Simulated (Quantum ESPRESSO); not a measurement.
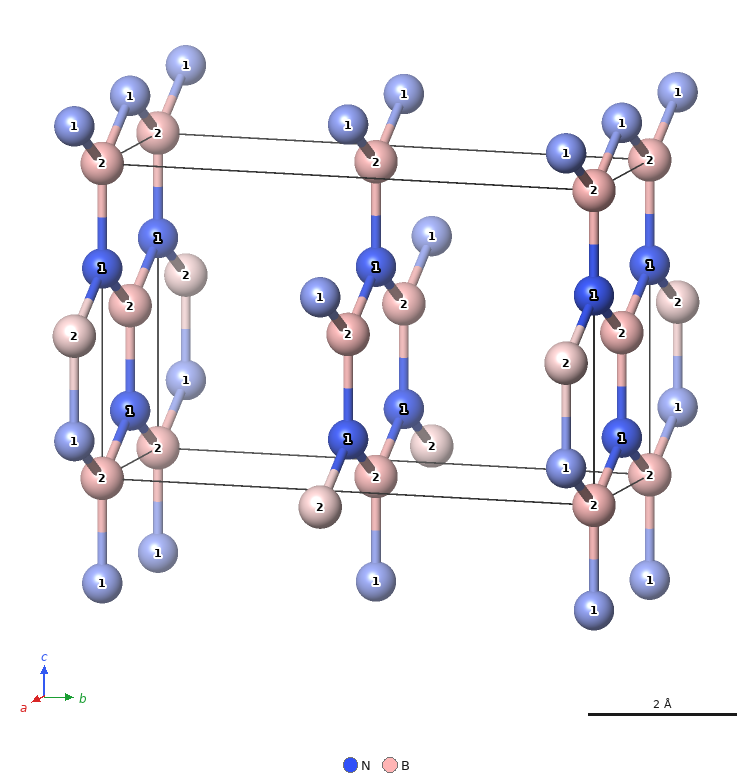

Fig. 1: The structure (ball-and-stick view of the cell 4 times as large as that of the calculation, set on its symmetry axes, seen slightly off an axis; neighbours outside the cell are drawn fainter; atoms are numbered from 1 in the order of the input). An atom can appear more than once, as a periodic image. Near neighbours in the periodic cell (some may lie outside the picture): N has 3 B at 1.44 Å; B has 3 N at 1.44 Å.

**BN: single-point calculation**

The run: single-point calculation of BN (Fmm2, 2 atoms in the cell). Method and program: Kohn-Sham DFT of a periodic cell, PBE, SG15 PBE 1.2, no spin polarisation (Quantum ESPRESSO 7.5).

The structure derives from a Materials Project entry.

## Input
```
&CONTROL
  calculation = 'scf'
  prefix = 'pwscf'
  outdir = './tmp'
  pseudo_dir = './pseudo'
  tprnfor = .true.
  tstress = .true.
  disk_io = 'nowf'
/
&SYSTEM
  ibrav = 0
  nat = 2
  ntyp = 2
  ecutwfc = 88
  nbnd = 9
  occupations = 'smearing'
  smearing = 'fd'
  degauss = 0.00367493
/
&ELECTRONS
  conv_thr = 4d-10
  electron_maxstep = 120
  mixing_beta = 0.5
/
ATOMIC_SPECIES
N     14.0070 N_ONCV_PBE-1.2.upf
B     10.8100 B_ONCV_PBE-1.2.upf
CELL_PARAMETERS angstrom
   0.0000000000    3.4953158300    2.1660912400
   1.2516321000    0.0000000000    2.1660912400
   1.2516321000    3.4953158300    0.0000000000
ATOMIC_POSITIONS crystal
N      0.6666513400    0.6666513400    0.3333486600
B      0.0000486500    0.0000486500    0.9999513500
K_POINTS automatic
6 6 6 0 0 0
```

Machine: 2 threads of Arm Neoverse V1, 24 GiB of memory available, shared host.

Launched with:
```bash
OMP_NUM_THREADS=1 mpirun -n 2 pw.x -nk 2 -in pw.in > pw.out
```

## Output
```
This program is part of the open-source Quantum ESPRESSO suite
     for quantum simulation of materials; please cite
         "P. Giannozzi et al., J. Phys.:Condens. Matter 21 395502 (2009);
         "P. Giannozzi et al., J. Phys.:Condens. Matter 29 465901 (2017);
         "P. Giannozzi et al., J. Chem. Phys. 152 154105 (2020);
          URL
     in publications or presentations arising from this work. More details at

     Message from routine setup:
     using ibrav=0 with symmetry is DISCOURAGED, use correct ibrav instead

     K-points division:     npool     =       2
     Subspace diagonalization in iterative solution of the eigenvalue problem:
     a serial algorithm will be used

     G-vector sticks info
     --------------------
     sticks:   dense  smooth     PW     G-vecs:    dense   smooth      PW
     Sum         919     919    309                14277    14277    2721

     Using Slab Decomposition

     bravais-lattice index     =            0
     lattice parameter (alat)  =       7.7707  a.u.
     unit-cell volume          =     127.8988 (a.u.)^3
     number of atoms/cell      =            2
     number of atomic types    =            2
     number of electrons       =         8.00
     number of Kohn-Sham states=            9
     kinetic-energy cutoff     =      88.0000  Ry
     charge density cutoff     =     352.0000  Ry
     scf convergence threshold =      4.0E-10
     mixing beta               =       0.5000
     number of iterations used =            8  plain     mixing
     Exchange-correlation= PBE
                           (   1   4   3   4   0   0   0)

     celldm(1)=   7.770701  celldm(2)=   0.000000  celldm(3)=   0.000000
     celldm(4)=   0.000000  celldm(5)=   0.000000  celldm(6)=   0.000000

     crystal axes: (cart. coord. in units of alat)
               a(1) = (   0.000000   0.850012   0.526763 )
               a(2) = (   0.304379   0.000000   0.526763 )
               a(3) = (   0.304379   0.850012   0.000000 )

     reciprocal axes: (cart. coord. in units 2 pi/alat)
               b(1) = ( -1.642686  0.588227  0.949193 )
               b(2) = (  1.642686 -0.588227  0.949193 )
               b(3) = (  1.642686  0.588227 -0.949193 )

     PseudoPot. # 1 for N  read from file:
     N_ONCV_PBE-1.2.upf
     Pseudo is Norm-conserving, Zval =  5.0
     Generated using ONCVPSP code by D. R. Hamann
     Using radial grid of  602 points,  4 beta functions with:
                l(1) =   0
                l(2) =   0
                l(3) =   1
                l(4) =   1

     PseudoPot. # 2 for B  read from file:
     B_ONCV_PBE-1.2.upf
     Pseudo is Norm-conserving, Zval =  3.0
     Generated using ONCVPSP code by D. R. Hamann
     Using radial grid of  602 points,  4 beta functions with:
                l(1) =   0
                l(2) =   0
                l(3) =   1
                l(4) =   1

     atomic species   valence    mass     pseudopotential
     N                 5.00    14.00700     N ( 1.00)
     B                 3.00    10.81000     B ( 1.00)

      4 Sym. Ops. (no inversion) found

   Cartesian axes

     site n.     atom                  positions (alat units)
         1        N      tau(   1) = (   0.3043795   0.8500121   0.7023348  )
         2        B      tau(   2) = (   0.3043795   0.8500121   0.0000513  )

     number of k points=    46  Fermi-Dirac smearing, width (Ry)=  0.0037
                       cart. coord. in units 2pi/alat
        k(    1) = (   0.0000000   0.0000000   0.0000000), wk =   0.0092593
        k(    2) = (   0.2737811   0.0980378  -0.1581989), wk =   0.0740741
        k(    3) = (   0.5475621   0.1960756  -0.3163977), wk =   0.0740741
        k(    4) = (  -0.8213432  -0.2941135   0.4745966), wk =   0.0370370
        k(    5) = (   0.5475621  -0.0000000  -0.0000000), wk =   0.0185185
        k(    6) = (   0.8213432   0.0980378  -0.1581989), wk =   0.0740741
        k(    7) = (  -0.5475621  -0.3921513   0.6327954), wk =   0.0740741
        k(    8) = (  -0.2737811  -0.2941135   0.4745966), wk =   0.0740741
        k(    9) = (   0.0000000  -0.1960756   0.3163977), wk =   0.0370370
        k(   10) = (   1.0951242  -0.0000000  -0.0000000), wk =   0.0185185
        k(   11) = (  -0.2737811  -0.4901891   0.7909943), wk =   0.0740741
        k(   12) = (  -0.0000000  -0.3921513   0.6327954), wk =   0.0370370
        k(   13) = (  -1.6426863   0.0000000   0.0000000), wk =   0.0092593
        k(   14) = (  -0.0000000   0.1960756  -0.0000000), wk =   0.0185185
        k(   15) = (   0.2737811   0.2941135  -0.1581989), wk =   0.0740741
        k(   16) = (  -1.0951242  -0.1960756   0.6327954), wk =   0.0740741
        k(   17) = (  -0.8213432  -0.0980378   0.4745966), wk =   0.0740741
        k(   18) = (  -0.5475621   0.0000000   0.3163977), wk =   0.0370370
        k(   19) = (   0.0000000  -0.0000000   0.3163977), wk =   0.0185185
        k(   20) = (   0.5475621   0.1960756  -0.0000000), wk =   0.0370370
        k(   21) = (  -0.8213432  -0.2941135   0.7909943), wk =   0.0740741
        k(   22) = (  -0.5475621  -0.1960756   0.6327954), wk =   0.0740741
        k(   23) = (  -0.2737811  -0.0980378   0.4745966), wk =   0.0740741
        k(   24) = (  -0.5475621  -0.3921513   0.9491931), wk =   0.0370370
        k(   25) = (  -0.2737811  -0.2941135   0.7909943), wk =   0.0740741
        k(   26) = (   0.0000000  -0.1960756   0.6327954), wk =   0.0370370
        k(   27) = (  -0.5475621   0.5882269  -0.6327954), wk =   0.0370370
        k(   28) = (  -1.6426863   0.1960756   0.0000000), wk =   0.0185185
        k(   29) = (  -0.2737811   0.4901891  -0.4745966), wk =   0.0740741
        k(   30) = (  -1.6426863   0.0000000   0.3163977), wk =   0.0185185
        k(   31) = (   0.0000000   0.3921513  -0.3163977), wk =   0.0370370
        k(   32) = (  -0.0000000   0.3921513  -0.0000000), wk =   0.0185185
        k(   33) = (  -1.3689053  -0.0980378   0.7909943), wk =   0.0740741
        k(   34) = (  -1.0951242  -0.0000000   0.6327954), wk =   0.0370370
        k(   35) = (  -1.0951242  -0.1960756   0.9491931), wk =   0.0370370
        k(   36) = (  -0.8213432  -0.0980378   0.7909943), wk =   0.0740741
        k(   37) = (  -0.5475621   0.0000000   0.6327954), wk =   0.0370370
        k(   38) = (   0.0000000  -0.0000000   0.6327954), wk =   0.0185185
        k(   39) = (  -0.5475621  -0.1960756   0.9491931), wk =   0.0370370
        k(   40) = (  -0.2737811  -0.0980378   0.7909943), wk =   0.0740741
        k(   41) = (  -1.6426863   0.3921513  -0.0000000), wk =   0.0185185
        k(   42) = (  -1.6426863  -0.0000000   0.6327954), wk =   0.0185185
        k(   43) = (   0.0000000  -0.5882269   0.0000000), wk =   0.0092593
        k(   44) = (   0.5475621  -0.5882269   0.0000000), wk =   0.0185185
        k(   45) = (   1.0951242  -0.5882269  -0.0000000), wk =   0.0185185
        k(   46) = (   0.0000000   0.0000000  -0.9491931), wk =   0.0092593

     Dense  grid:    14277 G-vectors     FFT dimensions: (  48,  30,  45)

     Initial potential from superposition of free atoms

     starting charge       7.9803, renormalised to       8.0000
     Starting wfcs are random

     Self-consistent Calculation

     iteration #  1     ecut=    88.00 Ry     beta= 0.50
     Davidson diagonalization with overlap
     ethr =  1.00E-02,  avg # of iterations =  8.9

     total energy              =     -25.69557965 Ry
     estimated scf accuracy    <       0.34582741 Ry

     iteration #  2     ecut=    88.00 Ry     beta= 0.50
     Davidson diagonalization with overlap
     ethr =  4.32E-03,  avg # of iterations =  1.3

     total energy              =     -25.75809019 Ry
     estimated scf accuracy    <       0.02634148 Ry

     iteration #  3     ecut=    88.00 Ry     beta= 0.50
     Davidson diagonalization with overlap
     ethr =  3.29E-04,  avg # of iterations =  1.6

     total energy              =     -25.76064453 Ry
     estimated scf accuracy    <       0.00360879 Ry

     iteration #  4     ecut=    88.00 Ry     beta= 0.50
     Davidson diagonalization with overlap
     ethr =  4.51E-05,  avg # of iterations =  3.5

     total energy              =     -25.76101045 Ry
     estimated scf accuracy    <       0.00013504 Ry

     iteration #  5     ecut=    88.00 Ry     beta= 0.50
     Davidson diagonalization with overlap
     ethr =  1.69E-06,  avg # of iterations =  3.6

     total energy              =     -25.76102993 Ry
     estimated scf accuracy    <       0.00001660 Ry

     iteration #  6     ecut=    88.00 Ry     beta= 0.50
     Davidson diagonalization with overlap
     ethr =  2.07E-07,  avg # of iterations =  1.0

     total energy              =     -25.76103235 Ry
     estimated scf accuracy    <       0.00000016 Ry

     iteration #  7     ecut=    88.00 Ry     beta= 0.50
     Davidson diagonalization with overlap
     ethr =  1.96E-09,  avg # of iterations =  2.9

     total energy              =     -25.76103246 Ry
     estimated scf accuracy    <       0.00000004 Ry

     iteration #  8     ecut=    88.00 Ry     beta= 0.50
     Davidson diagonalization with overlap
     ethr =  5.38E-10,  avg # of iterations =  1.0

     total energy              =     -25.76103246 Ry
     estimated scf accuracy    <          2.4E-09 Ry

     iteration #  9     ecut=    88.00 Ry     beta= 0.50
     Davidson diagonalization with overlap
     ethr =  3.01E-11,  avg # of iterations =  2.1

     End of self-consistent calculation

          k = 0.0000 0.0000 0.0000 (  1765 PWs)   bands (ev):

   -13.5231  -0.1742   2.8531   2.8599   9.2164  15.8245  15.8833  17.2367
    18.7647

          k = 0.2738 0.0980-0.1582 (  1778 PWs)   bands (ev):

   -12.9789   0.3616   0.8996   1.9594  10.3580  15.4627  15.6718  18.0406
    20.2929

          k = 0.5476 0.1961-0.3164 (  1781 PWs)   bands (ev):

   -11.5201  -2.6666   0.5918   1.9217  11.1977  13.4198  15.7024  22.1133
    22.8235

          k =-0.8213-0.2941 0.4746 (  1792 PWs)   bands (ev):

   -10.3418  -4.6914   0.0339   3.2952   8.9717  14.2004  17.6606  19.9345
    24.0441

          k = 0.5476-0.0000-0.0000 (  1785 PWs)   bands (ev):

   -11.9934  -1.3036   0.2803   1.7331  11.7506  12.7512  16.8473  19.0811
    21.8901

          k = 0.8213 0.0980-0.1582 (  1789 PWs)   bands (ev):

   -10.4661  -3.8550  -1.1016   3.4508   9.6053  14.7286  17.4815  18.8719
    22.0984

          k =-0.5476-0.3922 0.6328 (  1788 PWs)   bands (ev):

   -10.4118  -3.8756  -1.1144   2.9303   9.6895  16.1890  17.6139  19.5331
    22.2545

          k =-0.2738-0.2941 0.4746 (  1784 PWs)   bands (ev):

   -11.9156  -1.3222   0.2549   1.0038  12.0536  14.7541  16.7178  18.8872
    22.3628

          k = 0.0000-0.1961 0.3164 (  1789 PWs)   bands (ev):

   -12.9457   0.0368   0.8895   1.9574  11.0226  15.3720  16.0505  18.0618
    20.0369

          k = 1.0951-0.0000-0.0000 (  1793 PWs)   bands (ev):

    -9.7390  -3.7255  -2.9258   4.0625   8.6410  16.4901  17.6356  21.1021
    22.2525

          k =-0.2738-0.4902 0.7910 (  1790 PWs)   bands (ev):

   -10.3830  -3.8034  -1.1551   2.7190   9.2006  16.3490  17.7128  20.8380
    23.1041

          k =-0.0000-0.3922 0.6328 (  1789 PWs)   bands (ev):

   -11.4461  -2.6377   0.5698   1.2880  11.0035  14.3771  17.1029  21.0827
    22.7834

          k =-1.6427 0.0000 0.0000 (  1796 PWs)   bands (ev):

   -10.2832  -4.5956   0.0005   2.8541   8.1870  14.2807  18.8066  22.7936
    23.7203

          k =-0.0000 0.1961-0.0000 (  1782 PWs)   bands (ev):

   -13.4758  -0.6488   2.8541   2.8550  10.2323  15.8316  15.8571  17.1048
    18.9314

          k = 0.2738 0.2941-0.1582 (  1778 PWs)   bands (ev):

   -12.9013  -0.3655   0.8989   1.9593  11.8978  15.4477  16.0984  18.0416
    20.0578

          k =-1.0951-0.1961 0.6328 (  1784 PWs)   bands (ev):

   -11.4524  -2.6862   0.5917   1.2998  11.3229  14.4890  17.0103  21.1314
    22.8167

          k =-0.8213-0.0980 0.4746 (  1792 PWs)   bands (ev):

   -10.3420  -4.6890   0.0339   3.2637   9.1079  14.0697  17.3326  20.1968
    24.4306

          k =-0.5476 0.0000 0.3164 (  1775 PWs)   bands (ev):

   -11.5533  -2.6544   0.5918   2.2635  11.4802  12.2477  15.5296  22.5771
    22.8165

          k = 0.0000-0.0000 0.3164 (  1782 PWs)   bands (ev):

   -12.9901   0.4988   0.8595   1.9649  10.1183  15.6469  15.6731  18.0884
    20.1194

          k = 0.5476 0.1961-0.0000 (  1785 PWs)   bands (ev):

   -11.9561  -1.3129   0.2681   1.3525  11.9129  13.6768  16.7590  19.0735
    22.3842

          k =-0.8213-0.2941 0.7910 (  1787 PWs)   bands (ev):

   -10.4346  -3.8672  -1.1306   3.1288   9.6776  15.6757  17.4628  19.9117
    22.0198

          k =-0.5476-0.1961 0.6328 (  1791 PWs)   bands (ev):

   -10.4525  -3.8666  -1.1419   3.3301   9.7022  15.2007  17.3808  19.6491
    22.1014

          k =-0.2738-0.0980 0.4746 (  1791 PWs)   bands (ev):

   -11.9822  -1.3372   0.2573   1.6398  11.8286  13.2619  16.7075  19.0232
    22.8436

          k =-0.5476-0.3922 0.9492 (  1788 PWs)   bands (ev):

    -9.7464  -3.7327  -2.9446   4.1394   8.7587  16.0780  18.4801  20.5980
    22.2199

          k =-0.2738-0.2941 0.7910 (  1787 PWs)   bands (ev):

   -10.4288  -3.8680  -1.1382   3.1317   9.6823  15.8401  17.3043  19.6100
    22.1472

          k = 0.0000-0.1961 0.6328 (  1781 PWs)   bands (ev):

   -11.5185  -2.7050   0.5882   1.9401  11.5463  13.4460  15.8155  20.8974
    22.8519

          k =-0.5476 0.5882-0.6328 (  1787 PWs)   bands (ev):

   -10.3913  -3.8784  -1.0998   2.7295   9.7441  16.5065  18.0076  18.9459
    23.7097

          k =-1.6427 0.1961 0.0000 (  1782 PWs)   bands (ev):

   -10.3090  -4.6434   0.0102   3.0699   8.5683  14.2428  18.4138  20.4744
    24.8893

          k =-0.2738 0.4902-0.4746 (  1781 PWs)   bands (ev):

   -11.8470  -1.3000   0.2558   0.4381  12.1225  16.5898  17.0340  18.5334
    22.1565

          k =-1.6427 0.0000 0.3164 (  1776 PWs)   bands (ev):

   -11.4090  -2.6018   0.5607   0.9913  10.7854  14.5462  18.3421  21.0572
    22.7534

          k = 0.0000 0.3922-0.3164 (  1764 PWs)   bands (ev):

   -12.8541  -0.7266   0.9169   1.9425  12.7494  15.2453  16.7770  18.0098
    19.6598

          k =-0.0000 0.3922-0.0000 (  1774 PWs)   bands (ev):

   -13.3779  -1.4500   2.8424   2.8589  12.4328  15.8054  15.8450  16.6969
    19.4459

          k =-1.3689-0.0980 0.7910 (  1765 PWs)   bands (ev):

   -12.8209  -0.9736   0.8838   1.9593  13.3690  15.3337  17.3291  18.0428
    19.3841

          k =-1.0951-0.0000 0.6328 (  1787 PWs)   bands (ev):

   -11.4177  -2.6931   0.5918   1.0120  11.4777  14.6228  18.8624  19.8336
    22.8198

          k =-1.0951-0.1961 0.9492 (  1783 PWs)   bands (ev):

   -11.8797  -1.3236   0.2441   0.6724  12.2363  15.8494  16.6141  18.9790
    22.4424

          k =-0.8213-0.0980 0.7910 (  1788 PWs)   bands (ev):

   -10.4028  -3.8754  -1.1584   2.7975   9.9146  16.1923  18.3227  19.4210
    23.2884

          k =-0.5476 0.0000 0.6328 (  1785 PWs)   bands (ev):

   -10.4726  -3.8606  -1.1549   3.5261   9.8086  14.5164  17.2618  19.9034
    22.0852

          k = 0.0000-0.0000 0.6328 (  1786 PWs)   bands (ev):

   -11.5539  -2.7368   0.5974   2.3069  12.2579  12.3015  15.5322  20.8519
    22.8916

          k =-0.5476-0.1961 0.9492 (  1780 PWs)   bands (ev):

    -9.7613  -3.7492  -2.9753   4.2616   9.0444  16.3918  18.3804  19.7214
    22.1783

          k =-0.2738-0.0980 0.7910 (  1787 PWs)   bands (ev):

   -10.4737  -3.9303  -1.1193   3.5745  10.3052  14.7500  17.2060  19.3700
    20.7421

          k =-1.6427 0.3922-0.0000 (  1772 PWs)   bands (ev):

   -10.3598  -4.7358   0.0297   3.5320   9.4928  14.0242  17.4475  18.4202
    24.3985

          k =-1.6427-0.0000 0.6328 (  1754 PWs)   bands (ev):

   -12.8068  -1.0617   0.9282   1.9351  13.4862  15.2437  17.9844  17.9975
    18.8075

          k = 0.0000-0.5882 0.0000 (  1756 PWs)   bands (ev):

   -13.3272  -1.8010   2.8366   2.8608  13.8596  15.7799  15.8474  16.2436
    19.9712

          k = 0.5476-0.5882 0.0000 (  1782 PWs)   bands (ev):

   -11.8405  -1.3228   0.2339   0.3575  12.4047  16.5529  17.5221  18.6255
    21.9923

          k = 1.0951-0.5882-0.0000 (  1786 PWs)   bands (ev):

    -9.7689  -3.7587  -2.9870   4.3049   9.2264  17.0794  18.0039  18.7368
    22.2095

          k = 0.0000 0.0000-0.9492 (  1792 PWs)   bands (ev):

   -10.3847  -4.7805   0.0395   3.7818  10.1046  13.7896  16.5789  18.0514
    23.7942

     the Fermi energy is     5.6831 ev

!    total energy              =     -25.76103247 Ry
     estimated scf accuracy    <          2.1E-10 Ry
     smearing contrib. (-TS)   =      -0.00000000 Ry
     internal energy E=F+TS    =     -25.76103247 Ry

     The total energy is F=E-TS. E is the sum of the following terms:
     one-electron contribution =     -10.20156727 Ry
     hartree contribution      =       9.04468329 Ry
     xc contribution           =      -7.38460815 Ry
     ewald contribution        =     -17.21954033 Ry

     convergence has been achieved in   9 iterations

     Forces acting on atoms (cartesian axes, Ry/au):

     atom    1 type  1   force =     0.00000000   -0.00000000   -0.00033819
     atom    2 type  2   force =    -0.00000000    0.00000000    0.00033819

     Total force =     0.000478     Total SCF correction =     0.000001

     Computing stress (Cartesian axis) and pressure

          total   stress  (Ry/bohr**3)                   (kbar)     P=       18.97
   0.00013308   0.00000000   0.00000000           19.58        0.00        0.00
  -0.00000000   0.00011771   0.00000000           -0.00       17.32        0.00
   0.00000000  -0.00000000   0.00013605            0.00       -0.00       20.01

=------------------------------------------------------------------------------=
   JOB DONE.
=------------------------------------------------------------------------------=
```

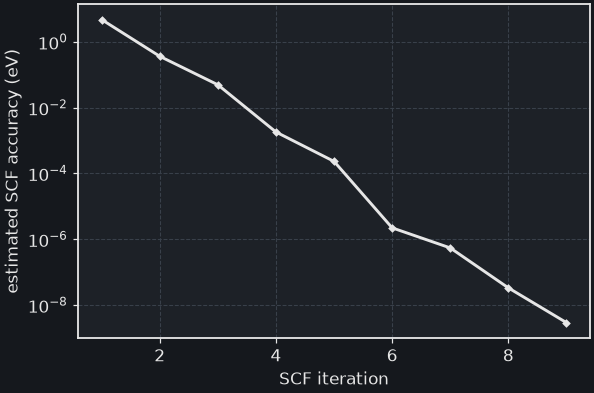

Fig. 2: Convergence of the self-consistent field: estimated SCF accuracy against the iteration. The field takes 9 iterations in all.

## Summary

| quantity | value |
| --- | --- |
| outcome | converged |
| space group (tolerance 0.01 Å) | Fmm2 (42) |
| electrons treated | 8 |
| free energy | −350.4967 eV |
| Fermi energy | 5.683 eV |
| gap on the k-point mesh | 3.88 eV |
| pressure | 1.90 GPa |
| largest force (length of the vector) | 0.009 eV/Å |
| wall time | 9.7 s (CPU time 19 s) |
| peak memory | 0.12 GiB |

## Remarks

Points of doubt noted for this run: coarse mesh.
